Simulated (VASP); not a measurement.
Run report: BaSnF4, geometry relaxation (part 4 of 4)

BaSnF4 (P4/nmm, 12 atoms in the cell); Kohn-Sham DFT of a periodic cell, PBEsol, VASP PAW PBE potentials, recommended, no spin polarisation (VASP 6.6.1); cutoff 600 eV, 6×6×4 k-mesh, Gaussian smearing of 0.03 eV. The structure derives from a Materials Project entry.

Geometry of the input (Å; fractional positions):
```
4.3425  0.0000  0.0000
0.0000  4.3425  0.0000
-0.0000  0.0000  10.8272
Ba 0.0000  0.5000  0.6357
Ba 0.5000  0.0000  0.3643
Sn 0.0000  0.5000  0.1206
Sn 0.5000  0.0000  0.8794
F  0.0000  1.0000  0.8192
F  0.5000  0.5000  0.8192
F  0.5000  0.5000  0.1808
F  0.0000  0.0000  0.1808
F  0.0000  0.0000  0.5000
F  0.5000  0.5000  0.5000
F  0.0000  0.5000  0.3133
F  0.5000  0.0000  0.6867
```

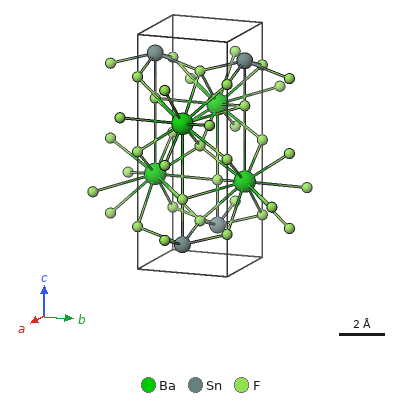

The geometry at step 5 of the log (ball-and-stick view of the cell of the calculation, seen slightly off an axis; bonded neighbours outside the cell are drawn too).

## Parts of OUTCAR, continued
```
 k-point     5 :       0.1667    0.1667    0.0000
  band No.  band energies     occupation
      1     -23.4812      2.00000
      2     -23.3301      2.00000
      3     -20.7795      2.00000
      4     -20.7715      2.00000
      5     -20.6641      2.00000
      6     -20.6567      2.00000
      7     -20.0471      2.00000
      8     -20.0441      2.00000
      9     -19.3031      2.00000
     10     -19.2812      2.00000
     11     -18.1426      2.00000
     12     -18.1361      2.00000
     13     -18.0829      2.00000
     14     -18.0689      2.00000
     15     -18.0486      2.00000
     16     -18.0440      2.00000
     17     -17.8078      2.00000
     18     -17.8048      2.00000
     19     -17.6509      2.00000
     20     -17.6495      2.00000
     21      -8.7127      2.00000
     22      -8.6195      2.00000
     23      -8.5191      2.00000
     24      -8.5142      2.00000
     25      -8.4863      2.00000
     26      -8.3264      2.00000
     27      -4.9430      2.00000
     28      -4.8287      2.00000
     29      -3.4330      2.00000
     30      -3.3672      2.00000
     31      -3.0979      2.00000
     32      -2.4865      2.00000
     33      -2.3724      2.00000
     34      -2.3018      2.00000
     35      -2.0532      2.00000
     36      -1.9929      2.00000
     37      -1.8745      2.00000
     38      -1.8420      2.00000
     39      -1.7037      2.00000
     40      -1.6578      2.00000
     41      -1.4557      2.00000
     42      -1.1366      2.00000
     43      -1.0997      2.00000
     44      -1.0492      2.00000
     45      -1.0486      2.00000
     46      -0.8081      2.00000
     47      -0.7218      2.00000
     48      -0.7088      2.00000
     49      -0.5261      2.00000
     50      -0.3476      2.00000
     51       0.5264      2.00000
     52       1.4081      2.00000
     53       6.0836      0.00000
     54       6.5358      0.00000
     55       6.7879      0.00000
     56       8.1120      0.00000
     57       8.1601      0.00000
     58       8.5920      0.00000
     59       8.7025      0.00000
     60       9.0325      0.00000
     61       9.1325      0.00000
     62       9.2322      0.00000

 [... the levels of 18 k-points are left out ...]

 k-point    24 :       0.5000    0.0000    0.5000
  band No.  band energies     occupation
      1     -23.3645      2.00000
      2     -23.3645      2.00000
      3     -20.7811      2.00000
      4     -20.7811      2.00000
      5     -20.5675      2.00000
      6     -20.5675      2.00000
      7     -20.0726      2.00000
      8     -20.0726      2.00000
      9     -19.3318      2.00000
     10     -19.3318      2.00000
     11     -18.1427      2.00000
     12     -18.1427      2.00000
     13     -18.0598      2.00000
     14     -18.0598      2.00000
     15     -18.0228      2.00000
     16     -18.0228      2.00000
     17     -17.9688      2.00000
     18     -17.9688      2.00000
     19     -17.6413      2.00000
     20     -17.6413      2.00000
     21      -8.5906      2.00000
     22      -8.5906      2.00000
     23      -8.5414      2.00000
     24      -8.5414      2.00000
     25      -8.4867      2.00000
     26      -8.4867      2.00000
     27      -5.1175      2.00000
     28      -5.1175      2.00000
     29      -3.6320      2.00000
     30      -3.6320      2.00000
     31      -2.5619      2.00000
     32      -2.5619      2.00000
     33      -2.2758      2.00000
     34      -2.2758      2.00000
     35      -2.1400      2.00000
     36      -2.1400      2.00000
     37      -1.9602      2.00000
     38      -1.9602      2.00000
     39      -1.4360      2.00000
     40      -1.4360      2.00000
     41      -1.2402      2.00000
     42      -1.2402      2.00000
     43      -1.0853      2.00000
     44      -1.0853      2.00000
     45      -0.7625      2.00000
     46      -0.7625      2.00000
     47      -0.6271      2.00000
     48      -0.6271      2.00000
     49      -0.5147      2.00000
     50      -0.5147      2.00000
     51       1.0712      2.00000
     52       1.0712      2.00000
     53       5.9323      0.00000
     54       5.9323      0.00000
     55       8.3106      0.00000
     56       8.3106      0.00000
     57       8.6390      0.00000
     58       8.6390      0.00000
     59       8.8835      0.00000
     60       8.8835      0.00000
     61       9.3419      0.00000
     62       9.3419      0.00000

 [... further k-points ...]

------------------------ aborting loop because EDIFF is reached ----------------------------------------

  FORCE on cell =-STRESS in cart. coord.  units (eV):
  Direction    XX          YY          ZZ          XY          YZ          ZX
  --------------------------------------------------------------------------------------
  -------------------------------------------------------------------------------------
  Total        0.0182108      0.0182108     -0.0066284      0.0000000      0.0000000      0.0000000
  in kB        0.1426945      0.1426945     -0.0519383      0.0000000      0.0000000      0.0000000
  external PRESSURE =       0.0778169 kB  Pullay stress =       0.0000000 kB

 VOLUME and BASIS-vectors are now :
 -----------------------------------------------------------------------------
  energy-cutoff  :      600.00
  volume of cell :      204.47
      direct lattice vectors                 reciprocal lattice vectors
     4.337317225  0.000000000 -0.000000000     0.230557266  0.000000000  0.000000000
     0.000000000  4.337317225  0.000000000     0.000000000  0.230557266  0.000000000
    -0.000000000  0.000000000 10.869030917     0.000000000  0.000000000  0.092004523

 POSITION                                       TOTAL-FORCE (eV/Angst)
 -----------------------------------------------------------------------------------
     -0.00000      2.16866      6.91000        -0.000000     -0.000000      0.002305
      2.16866      0.00000      3.95903         0.000000      0.000000     -0.002305
     -0.00000      2.16866      1.31173         0.000000      0.000000     -0.000213
      2.16866      0.00000      9.55730        -0.000000      0.000000      0.000213
     -0.00000      0.00000      8.90457         0.000000      0.000000     -0.004306
      2.16866      2.16866      8.90457         0.000000      0.000000     -0.004306
      2.16866      2.16866      1.96446        -0.000000     -0.000000      0.004306
     -0.00000      0.00000      1.96446        -0.000000     -0.000000      0.004306
     -0.00000      0.00000      5.43452        -0.000000     -0.000000      0.000000
      2.16866      2.16866      5.43452        -0.000000      0.000000      0.000000
     -0.00000      2.16866      3.40087         0.000000     -0.000000     -0.004962
      2.16866      0.00000      7.46816        -0.000000      0.000000      0.004962
 -----------------------------------------------------------------------------------
    total drift:                                0.000000      0.000000     -0.000000

  FREE ENERGIE OF THE ION-ELECTRON SYSTEM (eV)
  ---------------------------------------------------
  free  energy   TOTEN  =       -65.4173072825 eV

  energy  without entropy=      -65.4173072825  energy(sigma->0) =      -65.41730728

 reached required accuracy - stopping structural energy minimisation
```

## CONTCAR
```
BaSnF4
   1.00000000000000
     4.3373172248103247    0.0000000000000000   -0.0000000000000000
     0.0000000000000000    4.3373172248103247    0.0000000000000000
    -0.0000000000000000    0.0000000000000000   10.8690309167179873
  Ba              Sn              F
     2     2     8
Direct
     0.0000000000000000    0.5000000000000000    0.6357514871448754
     0.5000000000000000    0.0000000000000000    0.3642485128551247
     0.0000000000000000    0.5000000000000000    0.1206852747129926
     0.5000000000000000    0.0000000000000000    0.8793147252870073
     0.0000000000000000    0.0000000000000000    0.8192606271379741
     0.5000000000000000    0.5000000000000000    0.8192606271379741
     0.5000000000000000    0.5000000000000000    0.1807393728620258
     0.0000000000000000    0.0000000000000000    0.1807393728620258
     0.0000000000000000    0.0000000000000000    0.5000000000000000
     0.5000000000000000    0.5000000000000000    0.5000000000000000
     0.0000000000000000    0.5000000000000000    0.3128954985593000
     0.5000000000000000    0.0000000000000000    0.6871045014407000

  0.00000000E+00  0.00000000E+00  0.00000000E+00
  0.00000000E+00  0.00000000E+00  0.00000000E+00
  0.00000000E+00  0.00000000E+00  0.00000000E+00
  0.00000000E+00  0.00000000E+00  0.00000000E+00
  0.00000000E+00  0.00000000E+00  0.00000000E+00
  0.00000000E+00  0.00000000E+00  0.00000000E+00
  0.00000000E+00  0.00000000E+00  0.00000000E+00
  0.00000000E+00  0.00000000E+00  0.00000000E+00
  0.00000000E+00  0.00000000E+00  0.00000000E+00
  0.00000000E+00  0.00000000E+00  0.00000000E+00
  0.00000000E+00  0.00000000E+00  0.00000000E+00
  0.00000000E+00  0.00000000E+00  0.00000000E+00
```

## Trajectory as extended XYZ (Å, eV, eV/Å), 11 frames, from step=0 to step=10
```
12
Lattice="4.3425 0.0000 0.0000 0.0000 4.3425 0.0000 0.0000 0.0000 10.8272" Properties=species:S:1:pos:R:3:forces:R:3 step=0 energy=-65.41704
Ba    0.0000    2.1713    6.8831    0.0000   0.0000   0.0007
Ba    2.1713    0.0000    3.9441    0.0000   0.0000  -0.0007
Sn    0.0000    2.1713    1.3055    0.0000   0.0000   0.0069
Sn    2.1713    0.0000    9.5217    0.0000   0.0000  -0.0069
F     0.0000    0.0000    8.8700    0.0000   0.0000   0.0054
F     2.1713    2.1713    8.8700    0.0000   0.0000   0.0054
F     2.1713    2.1713    1.9572    0.0000   0.0000  -0.0054
F     0.0000    0.0000    1.9572    0.0000   0.0000  -0.0054
F     0.0000    0.0000    5.4136    0.0000   0.0000   0.0000
F     2.1713    2.1713    5.4136    0.0000   0.0000   0.0000
F     0.0000    2.1713    3.3925    0.0000   0.0000  -0.0085
F     2.1713    0.0000    7.4347    0.0000   0.0000   0.0085
12
Lattice="4.3424 0.0000 -0.0000 0.0000 4.3424 0.0000 0.0000 0.0000 10.8322" Properties=species:S:1:pos:R:3:forces:R:3 step=1 energy=-65.41711
Ba    0.0000    2.1712    6.8863    0.0000   0.0000   0.0004
Ba    2.1712    4.3424    3.9459    0.0000   0.0000  -0.0004
Sn    4.3424    2.1712    1.3064    0.0000   0.0000   0.0051
Sn    2.1712    4.3424    9.5258    0.0000   0.0000  -0.0051
F     4.3424    4.3424    8.8743    0.0000   0.0000   0.0031
F     2.1712    2.1712    8.8743    0.0000   0.0000   0.0031
F     2.1712    2.1712    1.9579    0.0000   0.0000  -0.0031
F     0.0000    4.3424    1.9579    0.0000   0.0000  -0.0031
F     0.0000    0.0000    5.4161    0.0000   0.0000   0.0000
F     2.1712    2.1712    5.4161    0.0000   0.0000   0.0000
F     4.3424    2.1712    3.3936    0.0000   0.0000  -0.0085
F     2.1712    4.3424    7.4385    0.0000   0.0000   0.0085
12
Lattice="4.3422 0.0000 -0.0000 0.0000 4.3422 0.0000 0.0000 0.0000 10.8414" Properties=species:S:1:pos:R:3:forces:R:3 step=2 energy=-65.41718
Ba    0.0000    2.1711    6.8922    0.0000   0.0000  -0.0007
Ba    2.1711    0.0000    3.9491    0.0000   0.0000   0.0007
Sn    0.0000    2.1711    1.3081    0.0000   0.0000   0.0020
Sn    2.1711    0.0000    9.5332    0.0000   0.0000  -0.0020
F     0.0000    0.0000    8.8823    0.0000   0.0000  -0.0013
F     2.1711    2.1711    8.8823    0.0000   0.0000  -0.0013
F     2.1711    2.1711    1.9591    0.0000   0.0000   0.0013
F     0.0000    0.0000    1.9591    0.0000   0.0000   0.0013
F     0.0000    0.0000    5.4207    0.0000   0.0000   0.0000
F     2.1711    2.1711    5.4207    0.0000   0.0000   0.0000
F     0.0000    2.1711    3.3958    0.0000   0.0000  -0.0086
F     2.1711    0.0000    7.4456    0.0000   0.0000   0.0086
12
Lattice="4.3419 0.0000 -0.0000 0.0000 4.3419 0.0000 0.0000 0.0000 10.8597" Properties=species:S:1:pos:R:3:forces:R:3 step=3 energy=-65.41718
Ba    0.0000    2.1709    6.9040    0.0000   0.0000  -0.0028
Ba    2.1709    4.3419    3.9557    0.0000   0.0000   0.0028
Sn    4.3419    2.1709    1.3116    0.0000   0.0000  -0.0044
Sn    2.1709    4.3419    9.5481    0.0000   0.0000   0.0044
F     4.3419    4.3419    8.8983    0.0000   0.0000  -0.0100
F     2.1709    2.1709    8.8983    0.0000   0.0000  -0.0100
F     2.1709    2.1709    1.9614    0.0000   0.0000   0.0100
F     0.0000    4.3419    1.9614    0.0000   0.0000   0.0100
F     0.0000    0.0000    5.4299    0.0000   0.0000   0.0000
F     2.1709    2.1709    5.4299    0.0000   0.0000   0.0000
F     4.3419    2.1709    3.4000    0.0000   0.0000  -0.0084
F     2.1709    4.3419    7.4598    0.0000   0.0000   0.0084
12
Lattice="4.3420 0.0000 -0.0000 0.0000 4.3420 0.0000 0.0000 0.0000 10.8506" Properties=species:S:1:pos:R:3:forces:R:3 step=4 energy=-65.41721
Ba    0.0000    2.1710    6.8982    0.0000   0.0000  -0.0019
Ba    2.1710    0.0000    3.9525    0.0000   0.0000   0.0019
Sn    0.0000    2.1710    1.3099    0.0000   0.0000  -0.0013
Sn    2.1710    0.0000    9.5408    0.0000   0.0000   0.0013
F     0.0000    0.0000    8.8904    0.0000   0.0000  -0.0058
F     2.1710    2.1710    8.8904    0.0000   0.0000  -0.0058
F     2.1710    2.1710    1.9602    0.0000   0.0000   0.0058
F     0.0000    0.0000    1.9602    0.0000   0.0000   0.0058
F     0.0000    0.0000    5.4253    0.0000   0.0000   0.0000
F     2.1710    2.1710    5.4253    0.0000   0.0000   0.0000
F     0.0000    2.1710    3.3979    0.0000   0.0000  -0.0082
F     2.1710    0.0000    7.4528    0.0000   0.0000   0.0082
12
Lattice="4.3405 0.0000 -0.0000 0.0000 4.3405 0.0000 0.0000 0.0000 10.8550" Properties=species:S:1:pos:R:3:forces:R:3 step=5 energy=-65.41725
Ba    0.0000    2.1702    6.9009    0.0000   0.0000   0.0022
Ba    2.1702    4.3405    3.9541    0.0000   0.0000  -0.0022
Sn    4.3405    2.1702    1.3107    0.0000   0.0000  -0.0133
Sn    2.1702    4.3405    9.5443    0.0000   0.0000   0.0133
F     4.3405    4.3405    8.8939    0.0000   0.0000  -0.0083
F     2.1702    2.1702    8.8939    0.0000   0.0000  -0.0083
F     2.1702    2.1702    1.9611    0.0000   0.0000   0.0083
F     0.0000    0.0000    1.9611    0.0000   0.0000   0.0083
F     0.0000    0.0000    5.4275    0.0000   0.0000   0.0000
F     2.1702    2.1702    5.4275    0.0000   0.0000   0.0000
F     0.0000    2.1702    3.3984    0.0000   0.0000  -0.0006
F     2.1702    4.3405    7.4566    0.0000   0.0000   0.0006
12
Lattice="4.3392 0.0000 -0.0000 0.0000 4.3392 0.0000 0.0000 0.0000 10.8584" Properties=species:S:1:pos:R:3:forces:R:3 step=6 energy=-65.41725
Ba    0.0000    2.1696    6.9030    0.0000   0.0000   0.0054
Ba    2.1696    0.0000    3.9554    0.0000   0.0000  -0.0054
Sn    0.0000    2.1696    1.3113    0.0000   0.0000  -0.0226
Sn    2.1696    0.0000    9.5471    0.0000   0.0000   0.0226
F     0.0000    0.0000    8.8966    0.0000   0.0000  -0.0103
F     2.1696    2.1696    8.8966    0.0000   0.0000  -0.0103
F     2.1696    2.1696    1.9618    0.0000   0.0000   0.0103
F     0.0000    0.0000    1.9618    0.0000   0.0000   0.0103
F     0.0000    4.3392    5.4292    0.0000   0.0000   0.0000
F     2.1696    2.1696    5.4292    0.0000   0.0000   0.0000
F     0.0000    2.1696    3.3988    0.0000   0.0000   0.0055
F     2.1696    0.0000    7.4596    0.0000   0.0000  -0.0055
12
Lattice="4.3385 0.0000 -0.0000 0.0000 4.3385 0.0000 0.0000 0.0000 10.8617" Properties=species:S:1:pos:R:3:forces:R:3 step=7 energy=-65.41728
Ba    0.0000    2.1693    6.9051    0.0000   0.0000   0.0050
Ba    2.1693    4.3385    3.9566    0.0000   0.0000  -0.0050
Sn    4.3385    2.1693    1.3114    0.0000   0.0000  -0.0169
Sn    2.1693    4.3385    9.5503    0.0000   0.0000   0.0169
F     4.3385    4.3385    8.8991    0.0000   0.0000  -0.0090
F     2.1693    2.1693    8.8991    0.0000   0.0000  -0.0090
F     2.1693    2.1693    1.9626    0.0000   0.0000   0.0090
F     0.0000    0.0000    1.9626    0.0000   0.0000   0.0090
F     0.0000    0.0000    5.4308    0.0000   0.0000   0.0000
F     2.1693    2.1693    5.4308    0.0000   0.0000   0.0000
F     0.0000    2.1693    3.3995    0.0000   0.0000   0.0026
F     2.1693    4.3385    7.4622    0.0000   0.0000  -0.0026
12
Lattice="4.3368 0.0000 -0.0000 0.0000 4.3368 0.0000 0.0000 0.0000 10.8699" Properties=species:S:1:pos:R:3:forces:R:3 step=8 energy=-65.41730
Ba    0.0000    2.1684    6.9105    0.0000   0.0000   0.0040
Ba    2.1684    0.0000    3.9594    0.0000   0.0000  -0.0040
Sn    0.0000    2.1684    1.3119    0.0000   0.0000  -0.0029
Sn    2.1684    0.0000    9.5580    0.0000   0.0000   0.0029
F     0.0000    0.0000    8.9053    0.0000   0.0000  -0.0053
F     2.1684    2.1684    8.9053    0.0000   0.0000  -0.0053
F     2.1684    2.1684    1.9645    0.0000   0.0000   0.0053
F     0.0000    0.0000    1.9645    0.0000   0.0000   0.0053
F     0.0000    4.3368    5.4349    0.0000   0.0000   0.0000
F     2.1684    2.1684    5.4349    0.0000   0.0000   0.0000
F     4.3368    2.1684    3.4011    0.0000   0.0000  -0.0045
F     2.1684    0.0000    7.4688    0.0000   0.0000   0.0045
12
Lattice="4.3369 0.0000 -0.0000 0.0000 4.3369 0.0000 0.0000 0.0000 10.8692" Properties=species:S:1:pos:R:3:forces:R:3 step=9 energy=-65.41730
Ba    0.0000    2.1685    6.9100    0.0000   0.0000   0.0039
Ba    2.1685    0.0000    3.9592    0.0000   0.0000  -0.0039
Sn    0.0000    2.1685    1.3118    0.0000   0.0000  -0.0041
Sn    2.1685    0.0000    9.5574    0.0000   0.0000   0.0041
F     0.0000    0.0000    8.9048    0.0000   0.0000  -0.0057
F     2.1685    2.1685    8.9048    0.0000   0.0000  -0.0057
F     2.1685    2.1685    1.9644    0.0000   0.0000   0.0057
F     0.0000    0.0000    1.9644    0.0000   0.0000   0.0057
F     0.0000    0.0000    5.4346    0.0000   0.0000   0.0000
F     2.1685    2.1685    5.4346    0.0000   0.0000   0.0000
F     0.0000    2.1685    3.4010    0.0000   0.0000  -0.0042
F     2.1685    0.0000    7.4682    0.0000   0.0000   0.0042
12
Lattice="4.3373 0.0000 -0.0000 0.0000 4.3373 0.0000 -0.0000 0.0000 10.8690" Properties=species:S:1:pos:R:3:forces:R:3 step=10 energy=-65.41731
Ba    0.0000    2.1687    6.9100    0.0000   0.0000   0.0023
Ba    2.1687    0.0000    3.9590    0.0000   0.0000  -0.0023
Sn    0.0000    2.1687    1.3117    0.0000   0.0000  -0.0002
Sn    2.1687    0.0000    9.5573    0.0000   0.0000   0.0002
F     0.0000    0.0000    8.9046    0.0000   0.0000  -0.0043
F     2.1687    2.1687    8.9046    0.0000   0.0000  -0.0043
F     2.1687    2.1687    1.9645    0.0000   0.0000   0.0043
F     0.0000    0.0000    1.9645    0.0000   0.0000   0.0043
F     0.0000    0.0000    5.4345    0.0000   0.0000   0.0000
F     2.1687    2.1687    5.4345    0.0000   0.0000   0.0000
F     0.0000    2.1687    3.4009    0.0000   0.0000  -0.0050
F     2.1687    0.0000    7.4682    0.0000   0.0000   0.0050
```

The PBEsol cell relaxation behind this (12 atoms in its input) took 17 min of wall time on 4 MPI ranks of Intel Xeon Platinum 8259CL (Skylake/Cascade Lake). The command was `mpirun -np 4 vasp_std > vasp.out`. The host was shared with other jobs, which can slow a run.
